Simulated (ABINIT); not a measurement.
This input was run:

```
# Datasets: ground state, then fixed potential
ndtset 2

# Pseudopotentials
pp_dirpath "./"
pseudos "Sn.GGA_PBE-JTH.xml, S.GGA_PBE-JTH.xml"

# Structure
acell 3*1.0 Angstrom
rprim
     0.0000000000     3.2651420000     3.2651420000
     3.2651420000     0.0000000000     3.2651420000
     3.2651420000     3.2651420000     0.0000000000
ntypat 2
znucl 50 16
natom 2
typat 1 2
xred
     0.0000000000     0.0000000000     0.0000000000
     0.2500000000     0.2500000000     0.2500000000

# Plane-wave basis
ecut 26.0
pawecutdg 48.0
pawxcdev 0

# Exchange and correlation
ixc -116133

# Bands and occupations
occopt 3
tsmear 0.05 eV

# SCF cycle
nstep 100

# Output
iomode 3
prtwf 0
prteig 0
prtebands 0
prtden1 1

# Dataset 1
kptopt1 1
ngkpt1 7 7 7
nshiftk1 1
shiftk1 0.0 0.0 0.0
nband1 14
tolvrs1 1.0e-9

# Dataset 2: bands along G-X-W-K-G-L-U-W-L-K
iscf2 -2
getden2 1
nband2 20
nbdbuf2 4
tolwfr2 1.0e-11
kptopt2 -9
ndivsm2 5
prteig2 1
kptbounds2
     0.0000000000     0.0000000000     0.0000000000
     0.5000000000     0.0000000000     0.5000000000
     0.5000000000     0.2500000000     0.7500000000
     0.3750000000     0.3750000000     0.7500000000
     0.0000000000     0.0000000000     0.0000000000
     0.5000000000     0.5000000000     0.5000000000
     0.6250000000     0.2500000000     0.6250000000
     0.5000000000     0.2500000000     0.7500000000
     0.5000000000     0.5000000000     0.5000000000
     0.3750000000     0.3750000000     0.7500000000
```

System: zincblende SnS, space group F-43m, 2 atoms in the primitive cell.

Method: PBEsol, JTH PAW PBE v2.0, no spin polarisation, no spin-orbit coupling, 7×7×7 k mesh, 707 eV cutoff, Fermi-Dirac smearing of 0.05 eV (ABINIT 10.8.3 (patched build)).

What does the calculation give for the electronic structure? The path is Γ–X–W–K–Γ–L–U–W–L–K.

A semiconductor. The gap along this path is 0.09 eV and indirect, from the valence-band top at W to the conduction-band bottom at X; the smallest direct gap is 0.68 eV, at X. It is not wide against the smearing used. The top valence level at W is a single band, not degenerate (spin aside). The top valence band spans 2.4 eV and the lowest conduction band 2.4 eV. The direct gaps are 1.71 eV at U, 4.14 eV at Γ and 0.68 eV at X.

The PAW data sets were made with another functional. Spin-orbit coupling is left out, which matters for Sn. LDA, GGA and most meta-GGA functionals understate gaps. The usual form of SnS is layered orthorhombic.

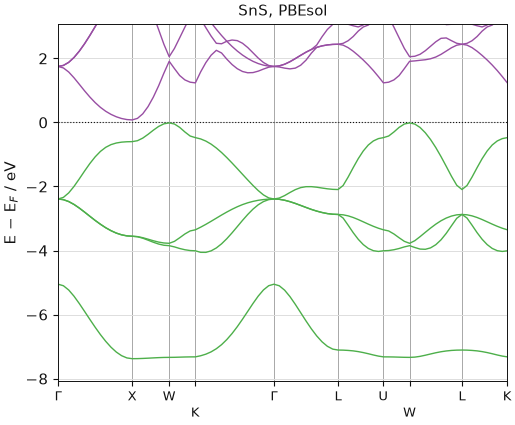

Band structure. Energies are counted from the Fermi level. The path runs straight from each named point to the next.

Time and hardware: the PBEsol band structure behind this (2 atoms in its input) took 2.7 min on one thread of Arm Neoverse V1. Launch command: `abinit run.abi > log 2>&1`. The host was shared with other jobs, which can slow a run.
